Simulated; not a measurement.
A series of calculations on Sn3Se

**1. A change**

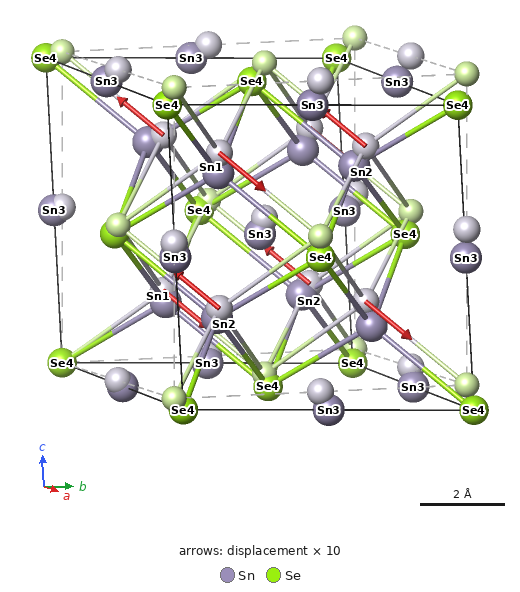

A symmetric starting cell of Sn$_{3}$Se, drawn pale, and a changed version of it, drawn solid. The red arrows show how the atoms are displaced (without the part that the change of the cell carries along), magnified 10 times. Besides, the cell is strained by +5.8 % along [1 1 −1] and −6.2 % across it (volume −7.0 %). Style: ball-and-stick. Shown: the conventional cell (4 times the calculation's cell), slightly off an axis. Lengths and directions refer to the drawn axes.

These are results of DFT PBE, scalar-relativistic, plane waves, PAW, not measurements. (plane-wave cutoff 420 eV; k-point mesh 9 × 9 × 10; occupations gaussian; smearing width 0.1 eV; no spin polarisation)

Describe the displacements and the computed response.

The Sn atoms are displaced by 0.15 Å relative to the cell: Sn2 0.15 Å along [−1 −1 1]. No relaxation follows. The starting cell wasn't computed here and needn't be at equilibrium, so the pressure needn't be due to the change alone. Among the bonded contacts that change: Se–Sn 3.233 → 3.136 to 3.270 Å. The space group (tolerance 0.01 Å) goes from Fm-3m (No. 225) to R-3m (No. 166). The pressure is 5.5 GPa (not all of it need come from the change, since the unchanged cell can be under pressure at this level too). The principal stresses (compression positive) are 3.4 GPa along [1 1 −1] and 6.6 GPa across it. The largest forces, 0.65 eV/Å, act on Sn1 and Sn2; on Sn1 it points along [−1 −1 1]. The forces point straight back along the displacements (cosine −1.00).

**2. A change**

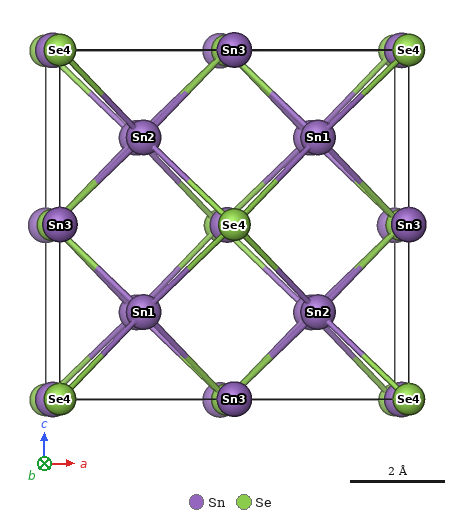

Reference structure: a symmetric starting cell of Sn3Se. The picture is a ball-and-stick view of the conventional cell (4 times the calculation's cell), seen from a free direction. Lengths and directions refer to the drawn axes.

Method: DFT r2SCAN, scalar-relativistic, plane waves, PAW. Set-up: plane-wave cutoff 500 eV; k-point mesh 10 × 10 × 10; occupations gaussian; smearing width 0.1 eV; no spin polarisation.

The variant: All lengths are scaled by +1.6 % (volume +5.0 %), the atoms keeping their fractional coordinates. No relaxation follows. The starting cell wasn't computed here and needn't be at equilibrium, so the pressure needn't be due to the change alone.

Input
```yaml
crystal:
  lattice:
    - [0.0, 3.7942868004, 3.7942868004]
    - [3.7942868004, 0.0, 3.7942868004]
    - [3.7942868004, 3.7942868004, 0.0]
  atoms:
    - { symbol: Sn, position: [0.25, 0.25, 0.25] }
    - { symbol: Sn, position: [0.75, 0.75, 0.75] }
    - { symbol: Sn, position: [0.5, 0.5, 0.5] }
    - { symbol: Se, position: [0.0, 0.0, 0.0] }
basis:
  ecutwfc: 500
kpoints:
  mp_grid: { grid: [10, 10, 10] }
hamiltonian:
  xc: r2scan
scf:
  occupations: { method: gaussian, width: 0.1 }
output:
  forces: true
  stress: true
  eigenvalues: true
```

> What does the calculation give for the changed structure?

Among the bonded contacts that change: Se–Sn 3.233 → 3.286 Å. The space group stays Fm-3m (No. 225). The pressure is −3.3 GPa (not all of it need come from the change, since the unchanged cell can be under pressure at this level too). All forces vanish by symmetry.

The changed structure in the same view:

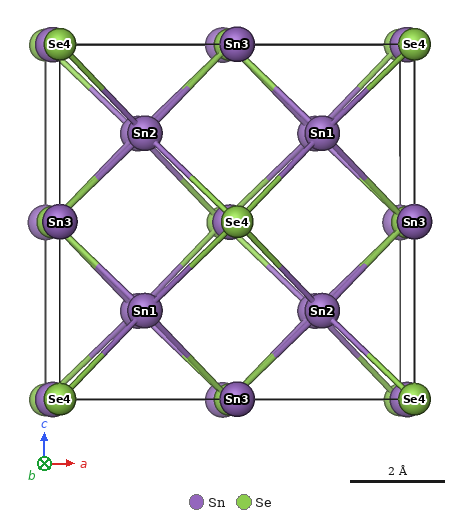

**3. Distortion**

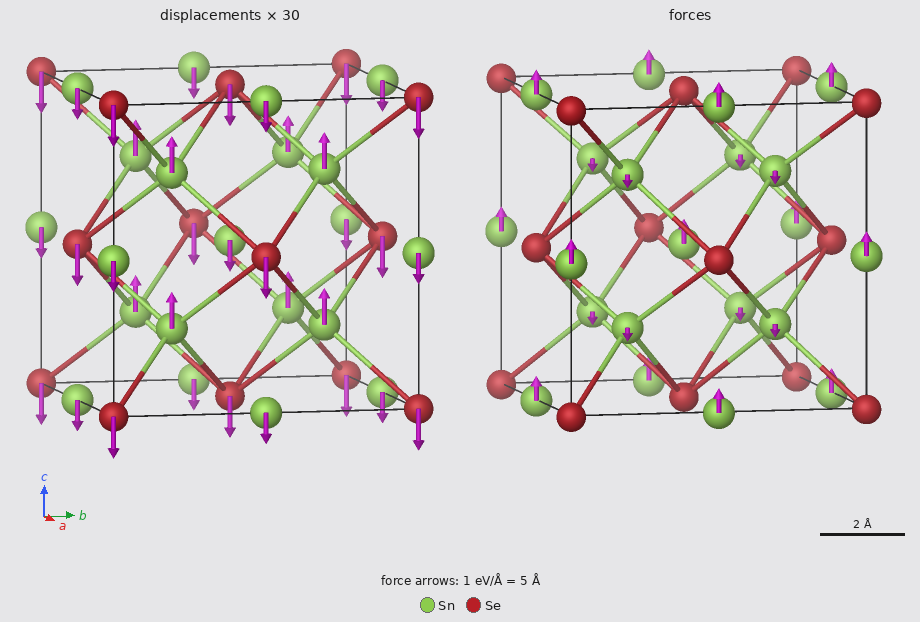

Left: a symmetric starting cell of Sn3Se, with purple arrows for the displacements applied to it (without the part that the change of the cell carries along). Right: the displaced structure with the computed forces. Besides, the cell is strained by −1.7 % along c and −3.2 % across it (volume −7.9 %). The picture is a ball-and-stick view of the conventional cell (4 times the calculation's cell), seen slightly off an axis. Lengths and directions refer to the drawn axes.

All numbers below come from DFT PBE, scalar-relativistic, plane waves, PAW. (plane-wave cutoff 420 eV; k-point mesh 10 × 10 × 10; occupations gaussian; smearing width 0.1 eV; no spin polarisation)

Question: How do the forces relate to the distortion?

Answer: Atoms are displaced by 0.03 Å relative to the cell: Se 0.03 Å along −c. No relaxation follows. The starting cell wasn't computed here and needn't be at equilibrium, so the pressure needn't be due to the change alone. Near-neighbour distances before and after: Se–Sn 3.233 → 3.109 to 3.183 Å. The space group (tolerance 0.01 Å) goes from Fm-3m (No. 225) to I4mm (No. 107). The pressure is 4.9 GPa (not all of it need come from the change, since the unchanged cell can be under pressure at this level too). The principal stresses (compression positive) are 4.7 GPa along c and 5.1 GPa across it. The largest force is 0.12 eV/Å, on a Sn atom. The forces mostly point back along the displacements (cosine −0.81).

Wall times with 4 atoms in the input: r2SCAN single point, 27 s; PBE single point (2 runs), 41 to 66 s each. They ran on one thread (processor not recorded). The times give a sense of scale, and aren't a controlled comparison. The program was a development build.
